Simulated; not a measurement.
```
Ti O
1.0
     4.60728    0.00000    0.00000
     0.00000    4.60728    0.00000
     0.00000    0.00000    2.95475
Ti O
2 4
Direct
  0.00000 0.00000 0.50000
  0.50000 0.50000 0.00000
  0.30455 0.30455 0.50000
  0.19545 0.80455 0.00000
  0.80455 0.19545 0.00000
  0.69545 0.69545 0.50000
```

Space group P4₂/mnm; a cell that goes back to a database of computed crystals (as listed there, or changed since), not necessarily the ambient phase.

All numbers below come from Kohn-Sham DFT of a periodic cell, PBE with D4, built-in PAW.

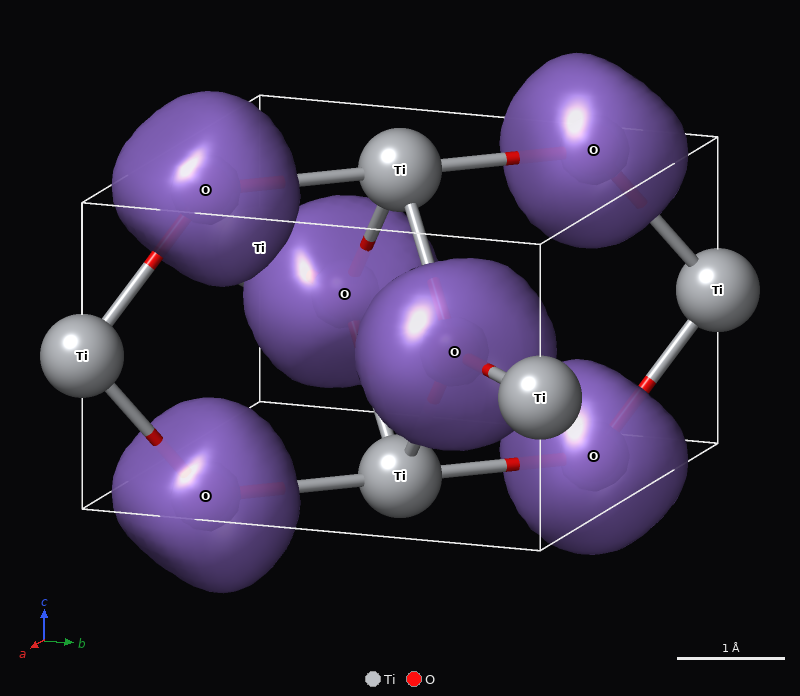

TiO2. Isosurface of the electron localisation function at 0.65 (purple), seen slightly off an axis. Only the valence region is drawn (cores and ρ < 0.01 e/Å³ removed). Sticks mark near contacts.

Core electrons are frozen (PAW), and the valence fields are smoothed inside the atomic spheres.

What do the ELF domains correspond to?

At this value the surface marks out four regions wrapped around O (the valence shell of each), counted in one cell of 6 atoms. Any copies at cell faces, edges or corners count once. Along the contacts the grid gives the following. Ti–O (1.95 Å): the ELF peaks at about 0.80 in the valence shell of O, 0.6 Å from its nucleus, and is about 0.20 at the midpoint (no shared electron pair shows on this line).

Does the calculation give a band gap?

It is gapped, with a Kohn–Sham gap of 1.9 eV on the k-point mesh (the band edges may lie off the mesh, which would make the gap smaller).

Timing: the PBE+D4 cell relaxation behind this (6 atoms in its input) took 21 s on 2 threads of Arm Neoverse V1, with a peak memory of 0.39 GiB. Launch command: `dft run input.yaml --threads 2 --pin off --max-ram 5632MiB --backend cpu --events-out ev --progress --plain --runs-dir out`. The host was shared with other jobs. The program was a development build.
